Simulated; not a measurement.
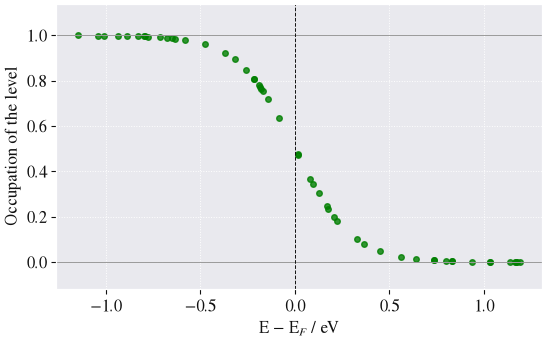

Occupations of the one-electron levels of the k mesh against their energy, from a run on Ta (slab), 4 atoms in the cell, with the program.

Q: Which smearing scheme was used (Fermi-Dirac, Gaussian, Methfessel-Paxton or cold), and about what width?

A: Fermi-Dirac smearing with a width of 0.15 eV. The occupations stay between 0 and 1 and have long exponential tails; the slope at the Fermi level is 1/(4 × width).

The run behind this (4 atoms in its input) took 12 s (wall time) on one thread of Intel Xeon Platinum 8488C (Sapphire Rapids). The host was shared with other jobs. The program was a development build.
